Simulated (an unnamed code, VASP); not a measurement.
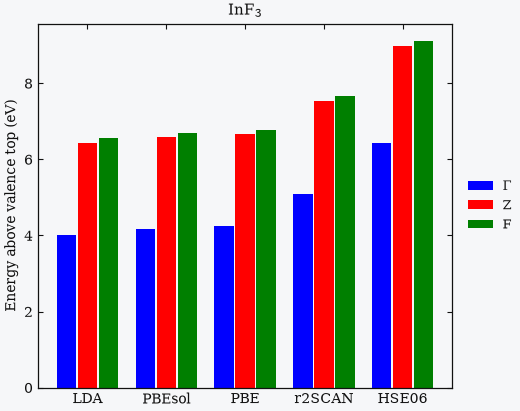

Lowest conduction level at each named k point, counted from the valence-band top at F, by several methods on one cell of InF₃, space group R-3c, 8 atoms in the primitive cell; a = 5.204 Å, c = 14.723 Å (hexagonal axes). All runs are without spin-orbit coupling and carry no moments. In reduced coordinates of the cell that was run, Z is (0.5, 0.5, 0.5) and F is (0.5, 0.5, 0). The cell is at 5 GPa in PBE.

How do the methods rank at Γ?

From low to high: LDA 4.01, PBEsol 4.16, PBE 4.26, r2SCAN 5.08, HSE06 6.44 eV. Too close to rank are PBEsol against PBE (different programs, potentials and cutoffs).

Do the methods agree on which of these conduction levels is lowest?

Yes: all put it at Γ.

| method | program | Γ (eV) | Z (eV) | F (eV) |
| --- | --- | --- | --- | --- |
| LDA | unnamed code | 4.01 | 6.44 | 6.56 |
| PBEsol | unnamed code | 4.16 | 6.58 | 6.69 |
| PBE | VASP | 4.26 | 6.68 | 6.78 |
| r2SCAN | unnamed code | 5.08 | 7.54 | 7.66 |
| HSE06 | unnamed code | 6.44 | 8.97 | 9.11 |

Settings. LDA: unnamed-code PAW, 6×6×6 k mesh, 420 eV cutoff, Fermi-Dirac smearing of 0.05 eV (unnamed code). PBEsol: unnamed-code PAW, 6×6×6 k mesh, 420 eV cutoff, Fermi-Dirac smearing of 0.05 eV (unnamed code). PBE: VASP PAW PBE potentials, release 64 (In_d, F), 6×6×6 k mesh, 520 eV cutoff, Fermi-Dirac smearing of 0.05 eV (VASP 6.6.1). r2SCAN: unnamed-code PAW, 6×6×6 k mesh, 500 eV cutoff, Fermi-Dirac smearing of 0.05 eV (unnamed code). HSE06: unnamed-code PAW, 4×4×4 k mesh, 420 eV cutoff, Fermi-Dirac smearing of 0.05 eV (unnamed code).

These are five of the 6 methods that were run on this cell. Runs that lie over 0.07 eV from the median of the programs for their method weren't drawn. The runs come from different programs and meshes, which adds differences of its own. The cell comes from a database of computed structures, and whether it is the stable form of this composition wasn't checked. LDA, PBEsol, r2SCAN and HSE06: the PAW data sets were made with another functional. LDA, GGA and most meta-GGA functionals understate gaps.

Wall times: PBEsol band structure in the unnamed code, 11 s on 4 threads; LDA band structure in the unnamed code, 16 s on 4 threads; r2SCAN band structure in the unnamed code, 20 s on 4 threads; HSE06 band structure in the unnamed code, 89 s on one NVIDIA H100 GPU, with 2 threads. They ran on 1 to 4 threads of various AMD EPYC and Intel Xeon processors, plus one NVIDIA H100 GPU for one of the runs. The times give a sense of scale, and aren't a controlled comparison. The hosts were shared, so the times are rough. The unnamed code was a development build.
